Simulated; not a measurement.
# CaCd₂P₂: a line through an energy map

How does the energy of CaCd2P2 (P-3m1, No. 164; 5 atoms in the cell) vary with shift of P4 along [0 0 1], at volume per atom at fixed shape = 23.36 Å³?

Computed with an electronic-structure code (DFT PBE, scalar-relativistic, plane waves, PAW, unless a step's input says otherwise).

17 further runs of the same task are left out: 1 that didn't finish, 16 set aside as unsound or not needed.

### 1 The starting structure

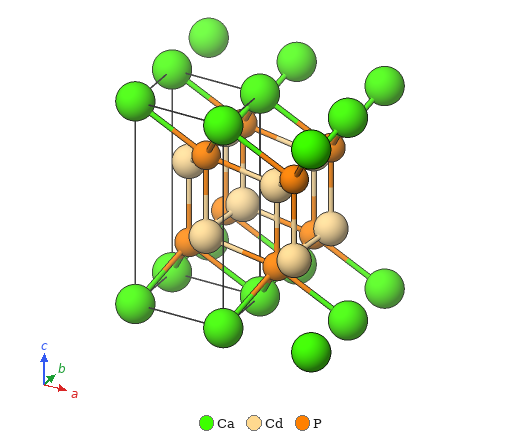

The starting structure, seen slightly off an axis (calcium green, cadmium orange, phosphorus orange). 2×2×1 cells are drawn. Atoms on the faces are drawn again on the opposite ones.

Coordinates:

```
CELL_PARAMETERS angstrom
4.31240 0.00000 0.00000
-2.15620 3.73465 0.00000
0.00000 0.00000 7.06240
ATOMIC_POSITIONS crystal
Ca 0.00000 0.00000 0.00000
Cd 0.33333 0.66667 0.63896
Cd 0.66667 0.33333 0.36104
P 0.33333 0.66667 0.23936
P 0.66667 0.33333 0.76064
```

This cell was relaxed beforehand with the same method: volume 22.75 Å³/atom, gap on the mesh 0.82 eV.

### 2 The scan

Atoms count from 1 in the order of the input.

The energy is mapped over a free internal coordinate and the cell.

First coordinate, shift of P4 along [0 0 1], its symmetry partners moved as symmetry demands (measured in the relaxed cell): 7 values from −0.316 Å. Second coordinate, volume per atom at fixed shape: 7 values from 20.93 to 24.57 Å³.

Nothing else is relaxed (all other coordinates fixed). Energies count from the relaxed crystal. Points are written as (first, second).

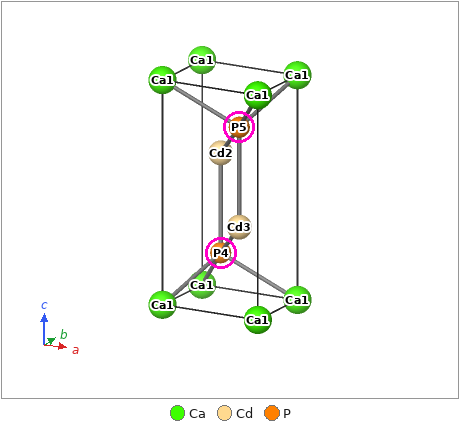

The geometry at (−0.316 Å, 23.36 Å³). Rings mark the moved atoms.

### 3 Point (−0.316 Å, 23.36 Å³)

Contents of input.yaml:

```yaml
crystal:
  lattice:
    - [4.3503959251, 0.0, 0.0]
    - [-2.1751979625, 3.7675533876, 0.0]
    - [0.0, 0.0, 7.1246195353]
  atoms:
    - { symbol: Ca, position: [0.0, 0.0, 0.0] }
    - { symbol: Cd, position: [0.3333333333, 0.6666666667, 0.6389582445] }
    - { symbol: Cd, position: [0.6666666667, 0.3333333333, 0.3610417555] }
    - { symbol: P, position: [0.3333333333, 0.6666666667, 0.1946151523] }
    - { symbol: P, position: [0.6666666667, 0.3333333333, 0.8053848477] }
basis:
  ecutwfc: 420
kpoints:
  mp_grid: { grid: [9, 9, 4] }
hamiltonian:
  xc: pbe
  pseudopotentials: { kind: paw }
scf:
  occupations: { method: gaussian, width: 0.05 }
output:
  forces: true
  stress: true
  eigenvalues: true
```

Command:

```bash
$ dft run input.yaml --threads 1 --pin off --max-ram 2048MiB --backend cpu --events-out ev --progress --plain --runs-dir out
```

Log (excerpt; [...] marks lines left out):

```text
Warning: RAYON_NUM_THREADS=1 ignored (pool sized by the plan → 1); use --threads N
[...]
Pseudopotentials: kind: paw
Pseudopotential: Ca, paw, valence charge 10, recommended cutoff 420 eV (normal), Ca.paw
Pseudopotential: Cd, paw, valence charge 20, recommended cutoff 420 eV (normal), Cd.paw
Pseudopotential: P, paw, valence charge 5, recommended cutoff 420 eV (normal), P.paw
Functional definition: PBE
[...]
Crystal: 5 atoms, lattice volume = 116.775 Å³
Basis set: ecut = 420 eV, 2297 PW (Γ), exchange–correlation on 60×60×96 points (8 copies of the dense FFT grid, shifted against one another)
Bands: 36, of which v1, the nominal top of the filled ones, is band 30 counted from 1 (29 counted from 0)
Symmetry: 12 space group operations
Space group: P-3m1 (ITA 164), of the structure as read, at distance tolerance 4.9e-5 Å
k-points: 43 of 324
[...]
SCF iter   1: F=—  HF=-19839.473542 eV  |F-HF|=—  |Δ(HF+E_count)|=         —  Δρ=2.24e-3  dr2=2.20e-2  ethr=1.77e-3  ⟨swp⟩=9.8  Hψ=7489  notcnv=0
[...]
SCF iter   7: F=-19839.470267 eV  HF=-19839.470267 eV  |F-HF|=1.10e-8  |Δ(HF+E_count)|=   1.28e-7  Δρ=3.27e-6  dr2=1.63e-8  ethr=1.67e-10  ⟨swp⟩=8.0  Hψ=6323  notcnv=0
[...]
SCF converged after 7 iterations
Free energy (F): -19839.470267 eV
[...]
E sigma→0 (E₀):  -19839.470267 eV
Fermi energy:    9.153100 eV
[...]
--- Forces (eV/Å), atoms counted from 1 ---
  atom   1  Ca     0.00000000     0.00000000     0.00000000
  atom   2  Cd     0.00000000    -0.00000000     0.23474696
  atom   3  Cd    -0.00000000     0.00000000    -0.23474696
  atom   4  P      0.00000000    -0.00000000     1.74669337
  atom   5  P     -0.00000000     0.00000000    -1.74669337
[...]
--- Stress (GPa, compression-positive) ---
       -1.490829      -0.000000      -0.000000
       -0.000000      -1.490829       0.000000
       -0.000000       0.000000      -3.532185
  P = ⅓ Tr σ = -2.1713 GPa (-21.713 kbar)
--- Band table (eV; the first three rows and the last of 43) ---
[...]
```

It took 18 s on 1 thread of Arm Neoverse N1, shared host; peak memory 0.43 GiB.

Energy on the map's scale: 125 meV/atom.

### 4 The run at (−0.211 Å, 23.36 Å³)

Changes to input.yaml since step 3:

```diff
@@ -9,4 +9,4 @@
     - { symbol: Cd, position: [0.6666666667, 0.3333333333, 0.3610417555] }
-    - { symbol: P, position: [0.3333333333, 0.6666666667, 0.1946151523] }
-    - { symbol: P, position: [0.6666666667, 0.3333333333, 0.8053848477] }
+    - { symbol: P, position: [0.3333333333, 0.6666666667, 0.2095250939] }
+    - { symbol: P, position: [0.6666666667, 0.3333333333, 0.7904749061] }
 basis:
```

Command:

```bash
$ dft run input.yaml --threads 1 --pin off --max-ram 2048MiB --backend cpu --events-out ev --progress --plain --runs-dir out
```

Log (excerpt; [...] marks lines left out):

```text
[...]
SCF converged after 7 iterations
Free energy (F): -19839.789601 eV
[...]
E sigma→0 (E₀):  -19839.789601 eV
Fermi energy:    9.241642 eV
[...]
--- Forces (eV/Å), atoms counted from 1 ---
  atom   1  Ca    -0.00000000     0.00000000     0.00000000
  atom   2  Cd    -0.00000000    -0.00000000     0.11684952
  atom   3  Cd     0.00000000     0.00000000    -0.11684952
  atom   4  P      0.00000000    -0.00000000     1.24874383
  atom   5  P     -0.00000000     0.00000000    -1.24874383
[...]
--- Stress (GPa, compression-positive) ---
       -1.909982      -0.000000      -0.000000
       -0.000000      -1.909982       0.000000
       -0.000000       0.000000      -3.061650
  P = ⅓ Tr σ = -2.2939 GPa (-22.939 kbar)
--- Band table (eV; the first three rows and the last of 43) ---
[...]
```

It took 20 s on 1 thread of Arm Neoverse N1, shared host; peak memory 0.43 GiB.

On the map this point reads 61 meV/atom.

### 5 The run at (−0.105 Å, 23.36 Å³)

Changes to input.yaml since step 4:

```diff
@@ -9,4 +9,4 @@
     - { symbol: Cd, position: [0.6666666667, 0.3333333333, 0.3610417555] }
-    - { symbol: P, position: [0.3333333333, 0.6666666667, 0.2095250939] }
-    - { symbol: P, position: [0.6666666667, 0.3333333333, 0.7904749061] }
+    - { symbol: P, position: [0.3333333333, 0.6666666667, 0.2244491949] }
+    - { symbol: P, position: [0.6666666667, 0.3333333333, 0.7755508051] }
 basis:
```

Command:

```bash
$ dft run input.yaml --threads 1 --pin off --max-ram 2048MiB --backend cpu --events-out ev --progress --plain --runs-dir out
```

Log (excerpt; [...] marks lines left out):

```text
[...]
SCF converged after 7 iterations
Free energy (F): -19839.996699 eV
[...]
E sigma→0 (E₀):  -19839.996699 eV
Fermi energy:    9.329305 eV
[...]
--- Forces (eV/Å), atoms counted from 1 ---
  atom   1  Ca    -0.00000000    -0.00000000     0.00000000
  atom   2  Cd     0.00000000    -0.00000000     0.02740447
  atom   3  Cd    -0.00000000     0.00000000    -0.02740447
  atom   4  P      0.00000000    -0.00000000     0.68910097
  atom   5  P     -0.00000000     0.00000000    -0.68910097
[...]
--- Stress (GPa, compression-positive) ---
       -1.944079      -0.000000      -0.000000
       -0.000000      -1.944079       0.000000
       -0.000000       0.000000      -2.359228
  P = ⅓ Tr σ = -2.0825 GPa (-20.825 kbar)
--- Band table (eV; the first three rows and the last of 43) ---
[...]
```

Wall time 20 s (1 thread of Arm Neoverse N1, shared host); peak memory 0.43 GiB.

Energy on the map's scale: 19 meV/atom.

### 6 The run at (0.105 Å, 23.36 Å³)

Changes to input.yaml since step 5:

```diff
@@ -9,4 +9,4 @@
     - { symbol: Cd, position: [0.6666666667, 0.3333333333, 0.3610417555] }
-    - { symbol: P, position: [0.3333333333, 0.6666666667, 0.2244491949] }
-    - { symbol: P, position: [0.6666666667, 0.3333333333, 0.7755508051] }
+    - { symbol: P, position: [0.3333333333, 0.6666666667, 0.2542690781] }
+    - { symbol: P, position: [0.6666666667, 0.3333333333, 0.7457309219] }
 basis:
```

Command:

```bash
$ dft run input.yaml --threads 1 --pin off --max-ram 2048MiB --backend cpu --events-out ev --progress --plain --runs-dir out
```

Log (excerpt; [...] marks lines left out):

```text
Warning: RAYON_NUM_THREADS=1 ignored (pool sized by the plan → 1); use --threads N
[...]
[... 5 set-up lines as earlier in the session ...]
[...]
Crystal: 5 atoms, lattice volume = 116.775 Å³
Basis set: ecut = 420 eV, 2297 PW (Γ), exchange–correlation on 60×60×96 points (8 copies of the dense FFT grid, shifted against one another)
Bands: 36, of which v1, the nominal top of the filled ones, is band 30 counted from 1 (29 counted from 0)
[... 2 set-up lines as earlier in the session ...]
k-points: 43 of 324
[...]
SCF iter   1: F=—  HF=-19840.023811 eV  |F-HF|=—  |Δ(HF+E_count)|=         —  Δρ=2.08e-3  dr2=8.97e-3  ethr=1.77e-3  ⟨swp⟩=9.0  Hψ=7449  notcnv=0
[...]
SCF iter   7: F=-19840.022212 eV  HF=-19840.022212 eV  |F-HF|=1.48e-8  |Δ(HF+E_count)|=   1.11e-7  Δρ=2.69e-6  dr2=1.24e-8  ethr=1.67e-10  ⟨swp⟩=10.0  Hψ=6995  notcnv=0
[...]
SCF converged after 7 iterations
Free energy (F): -19840.022212 eV
[...]
E sigma→0 (E₀):  -19840.022212 eV
Fermi energy:    9.505729 eV
[...]
--- Forces (eV/Å), atoms counted from 1 ---
  atom   1  Ca     0.00000000    -0.00000000     0.00000000
  atom   2  Cd    -0.00000000    -0.00000000     0.08502177
  atom   3  Cd     0.00000000     0.00000000    -0.08502177
  atom   4  P     -0.00000000    -0.00000000    -0.61207040
  atom   5  P      0.00000000     0.00000000     0.61207040
[...]
--- Stress (GPa, compression-positive) ---
       -0.839971      -0.000000      -0.000000
       -0.000000      -0.839971       0.000000
       -0.000000       0.000000       0.052976
  P = ⅓ Tr σ = -0.5423 GPa (-5.423 kbar)
--- Band table (eV; the first three rows and the last of 43) ---
[...]
```

It took 20 s on 1 thread of Arm Neoverse N1, shared host; peak memory 0.43 GiB.

On the map this point reads 14 meV/atom.

### 7 Point (0.211 Å, 23.36 Å³)

Changes to input.yaml since step 6:

```diff
@@ -9,4 +9,4 @@
     - { symbol: Cd, position: [0.6666666667, 0.3333333333, 0.3610417555] }
-    - { symbol: P, position: [0.3333333333, 0.6666666667, 0.2542690781] }
-    - { symbol: P, position: [0.6666666667, 0.3333333333, 0.7457309219] }
+    - { symbol: P, position: [0.3333333333, 0.6666666667, 0.2691931791] }
+    - { symbol: P, position: [0.6666666667, 0.3333333333, 0.7308068209] }
 basis:
```

Command:

```bash
$ dft run input.yaml --threads 1 --pin off --max-ram 2048MiB --backend cpu --events-out ev --progress --plain --runs-dir out
```

Log (excerpt; [...] marks lines left out):

```text
[...]
SCF converged after 7 iterations
Free energy (F): -19839.812193 eV
[...]
E sigma→0 (E₀):  -19839.812193 eV
Fermi energy:    9.559053 eV
[...]
--- Forces (eV/Å), atoms counted from 1 ---
  atom   1  Ca     0.00000000     0.00000000     0.00000000
  atom   2  Cd    -0.00000000    -0.00000000     0.32973977
  atom   3  Cd     0.00000000     0.00000000    -0.32973977
  atom   4  P     -0.00000000    -0.00000000    -1.38088710
  atom   5  P      0.00000000     0.00000000     1.38088710
[...]
--- Stress (GPa, compression-positive) ---
        0.287483      -0.000000      -0.000000
       -0.000000       0.287483       0.000000
       -0.000000       0.000000       2.073521
  P = ⅓ Tr σ = 0.8828 GPa (8.828 kbar)
--- Band table (eV; the first three rows and the last of 43) ---
[...]
```

It took 20 s on 1 thread of Arm Neoverse N1, shared host; peak memory 0.43 GiB.

That is 56 meV/atom from the zero.

### 8 Point (0.316 Å, 23.36 Å³)

Changes to input.yaml since step 7:

```diff
@@ -9,4 +9,4 @@
     - { symbol: Cd, position: [0.6666666667, 0.3333333333, 0.3610417555] }
-    - { symbol: P, position: [0.3333333333, 0.6666666667, 0.2691931791] }
-    - { symbol: P, position: [0.6666666667, 0.3333333333, 0.7308068209] }
+    - { symbol: P, position: [0.3333333333, 0.6666666667, 0.2841031207] }
+    - { symbol: P, position: [0.6666666667, 0.3333333333, 0.7158968793] }
 basis:
@@ -24 +24,5 @@
   eigenvalues: true
+  write_density: true
+  write_potential: true
+  elf: true
+  volumetric_format: npy
```

Command:

```bash
$ dft run input.yaml --threads 1 --pin off --max-ram 2048MiB --backend cpu --events-out ev --progress --plain --runs-dir out
```

Log (excerpt; [...] marks lines left out):

```text
Warning: RAYON_NUM_THREADS=1 ignored (pool sized by the plan → 1); use --threads N
[...]
[... 5 set-up lines as earlier in the session ...]
[...]
Crystal: 5 atoms, lattice volume = 116.775 Å³
Basis set: ecut = 420 eV, 2297 PW (Γ), exchange–correlation on 60×60×96 points (8 copies of the dense FFT grid, shifted against one another)
Bands: 36, of which v1, the nominal top of the filled ones, is band 30 counted from 1 (29 counted from 0)
[... 2 set-up lines as earlier in the session ...]
k-points: 43 of 324
[...]
SCF iter   1: F=—  HF=-19839.426290 eV  |F-HF|=—  |Δ(HF+E_count)|=         —  Δρ=1.63e-3  dr2=3.17e-3  ethr=1.77e-3  ⟨swp⟩=9.2  Hψ=7529  notcnv=0
[...]
SCF iter   7: F=-19839.425936 eV  HF=-19839.425937 eV  |F-HF|=1.62e-8  |Δ(HF+E_count)|=   8.47e-8  Δρ=3.66e-6  dr2=3.41e-8  ethr=1.67e-10  ⟨swp⟩=14.4  Hψ=11072  notcnv=0
[...]
SCF converged after 7 iterations
Free energy (F): -19839.425936 eV
[...]
E sigma→0 (E₀):  -19839.425936 eV
Fermi energy:    9.630975 eV
[...]
--- Forces (eV/Å), atoms counted from 1 ---
  atom   1  Ca     0.00000000    -0.00000000     0.00000000
  atom   2  Cd     0.00000000    -0.00000000     0.80228268
  atom   3  Cd    -0.00000000     0.00000000    -0.80228268
  atom   4  P     -0.00000000     0.00000000    -2.28203982
  atom   5  P      0.00000000     0.00000000     2.28203982
[...]
--- Stress (GPa, compression-positive) ---
        1.726236      -0.000000      -0.000000
       -0.000000       1.726236       0.000000
       -0.000000       0.000000       5.020745
  P = ⅓ Tr σ = 2.8244 GPa (28.244 kbar)
--- Band table (eV; the first three rows and the last of 43) ---
[...]
```

It took 27 s on 1 thread of Arm Neoverse N1, shared host; peak memory 0.42 GiB.

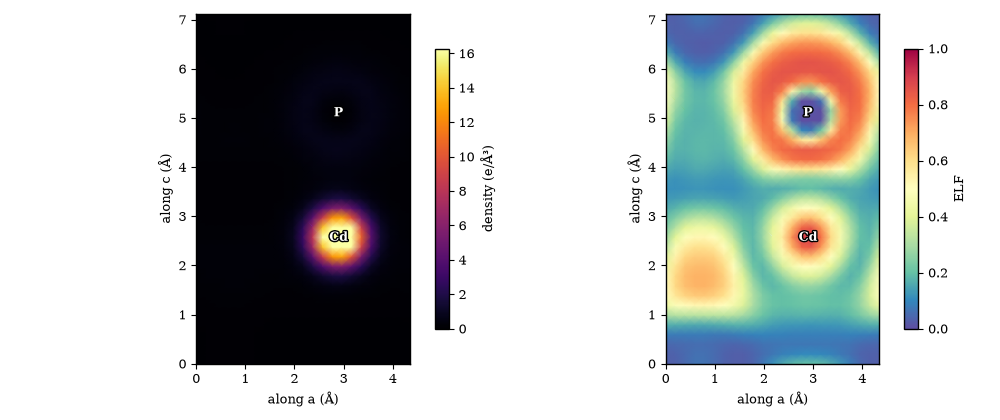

Density (left) and ELF (right) in a lattice plane of the grid's cell (edges 4.35 and 7.12 Å, at 0.333 of the third edge), which holds Cd and P. Only atoms in the plane are labelled; the density scale stops at 16.28 e/Å³. Both are smooth fields of the valence electrons: close to the nuclei they are not physical.

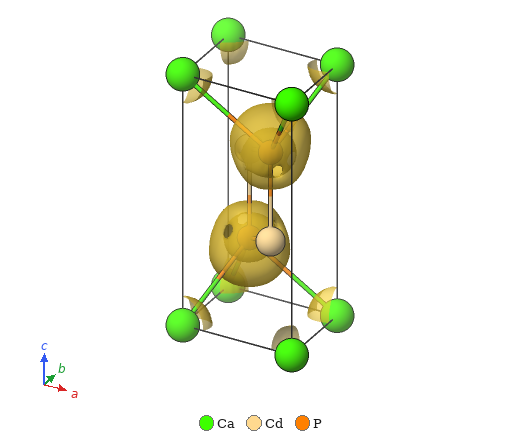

Surface of ELF = 0.77, drawn in one cell.

The highest ELF values outside the cores: 0.85 beside P, off the lines to its neighbours, 0.9 Å from P; 0.83 in the shell around P, 0.8 Å from P.

On the map this point reads 133 meV/atom.

### 9 Changing settings: occupations.method tetrahedron, chi_scale 0.0, ecutwfc left out, width left out

Changes to input.yaml since step 8:

```diff
@@ -11,4 +11,2 @@
     - { symbol: P, position: [0.6666666667, 0.3333333333, 0.7158968793] }
-basis:
-  ecutwfc: 420
 kpoints:
@@ -19,10 +17,7 @@
 scf:
-  occupations: { method: gaussian, width: 0.05 }
+  occupations: { method: tetrahedron }
+  initial_density: { chi_scale: 0.0 }
 output:
   forces: true
+  eigenvalues: true
   stress: true
-  eigenvalues: true
-  write_density: true
-  write_potential: true
-  elf: true
-  volumetric_format: npy
```

Command:

```bash
$ dft run input.yaml --threads 1 --pin off --max-ram 2048MiB --backend cpu --events-out ev --progress --plain --runs-dir out
```

Log (excerpt; [...] marks lines left out):

```text
Warning: output.forces, output.stress, relax.cell or npt_langevin: where a Kohn–Sham band that disperses or a degenerate level is filled in part under the method tetrahedron, the forces or the stress that this run publishes need not agree with its energy (scf.occupations.method in the [...]
Warning: RAYON_NUM_THREADS=1 ignored (pool sized by the plan → 1); use --threads N
[...]
[... 5 set-up lines as earlier in the session ...]
[...]
Crystal: 5 atoms, lattice volume = 116.775 Å³
Basis set: ecut = 420 eV, 2297 PW (Γ), exchange–correlation on 60×60×96 points (8 copies of the dense FFT grid, shifted against one another)
Bands: 36, of which v1, the nominal top of the filled ones, is band 30 counted from 1 (29 counted from 0)
[... 1 set-up line as earlier in the session ...]
[...]
SCF iter   9: F=-19839.425937 eV  HF=-19839.425936 eV  |F-HF|=1.51e-8  |Δ(HF+E_count)|=   5.81e-7  Δρ=3.87e-6  dr2=2.17e-8  ethr=1.67e-10  ⟨swp⟩=9.9  Hψ=6846  notcnv=0
[...]
SCF converged after 9 iterations
Stability not checked: this state was not tested for a lower state beside it, because cold or Methfessel-Paxton smearing, or corrected tetrahedra, fill the levels in a way that the test cannot read (fill_not_monotonic; see scf.lower_state_search)
Free energy (F): -19839.425937 eV
[...]
E sigma→0 (E₀):  -19839.425937 eV
Fermi energy:    9.319607 eV
[...]
--- Forces (eV/Å), atoms counted from 1 ---
  atom   1  Ca     0.00000000    -0.00000000     0.00000000
  atom   2  Cd     0.00000000    -0.00000000     0.80227739
  atom   3  Cd    -0.00000000     0.00000000    -0.80227739
  atom   4  P     -0.00000000     0.00000000    -2.28207297
  atom   5  P      0.00000000     0.00000000     2.28207297
[...]
--- Stress (GPa, compression-positive) ---
        1.726335       0.000000      -0.000000
       -0.000000       1.726335       0.000000
       -0.000000       0.000000       5.021026
  P = ⅓ Tr σ = 2.8246 GPa (28.246 kbar)
--- Band table (eV; the first three rows and the last of 43) ---
[...]
```

Run time: 24 s. Hardware: 1 thread of Arm Neoverse N1, shared host; peak memory 0.41 GiB.

```csv
run,ending,energy change,pressure (GPa),gap (eV),force (eV/Å),cycles,time
step 8,converged,0,2.8,0.62,2.28,7,27 s
variant,converged,0.0 meV/atom (σ→0),2.8,0.62,2.28,9,24 s
```

The changed input (smearing and start) leaves the energy the same to the digits printed.

### 10 Results

| shift of P4 along [0 0 1], its symmetry partners moved as symmetry demands (measured in the relaxed cell) (Å) | step | energy (meV/atom) | slope (meV/atom per Å) | pressure (GPa) | band gap on the k-mesh (eV) | largest force on an atom (eV/Å) |
| --- | --- | --- | --- | --- | --- | --- |
| −0.316 | 3 | 125 | −705 | −2.17 | 0.34 | 1.75 |
| −0.211 | 4 | 61 | −504 | −2.29 | 0.54 | 1.25 |
| −0.105 | 5 | 19 | −278 | −2.08 | 0.67 | 0.69 |
| 0.000 | – | 2.9 | −29 | −1.51 | 0.73 | 0.07 |
| 0.105 | 6 | 14 | 247 | −0.54 | 0.70 | 0.61 |
| 0.211 | 7 | 56 | 557 | 0.88 | 0.70 | 1.38 |
| 0.316 | 8 | 133 | 921 | 2.82 | 0.62 | 2.28 |

Energies count from the relaxed crystal. Rows without a step come from runs not printed here or follow by symmetry. Slopes come from the forces (and the stress, where the cell changes), not from differences of energies.

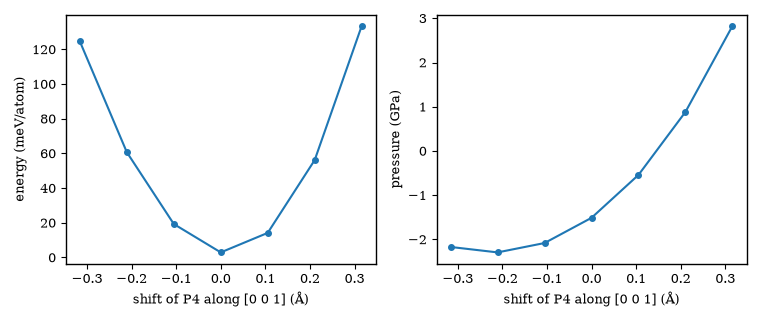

Energy and pressure along the line.

```csv
run,outcome
"step 9, run with occupations.method tetrahedron, chi_scale 0.0, ecutwfc left out, width left out (against step 8)",0.0 meV/atom
```

**Reading.** Along the line the energy is lowest at 0.000 Å, 2.9 meV/atom from the zero. Energies and slopes round the minimum, fitted together, put the minimum at 0.0116 Å, with a curvature of about 2500 meV/atom per Å². The highest point computed, at 0.316 Å, lies 131 meV/atom above the lowest. This is one cut through a surface in two coordinates; the map's lowest point lies off it.

These are semilocal Kohn-Sham gaps, which aren't the measured quantity. Such gaps usually fall short of the measured ones.
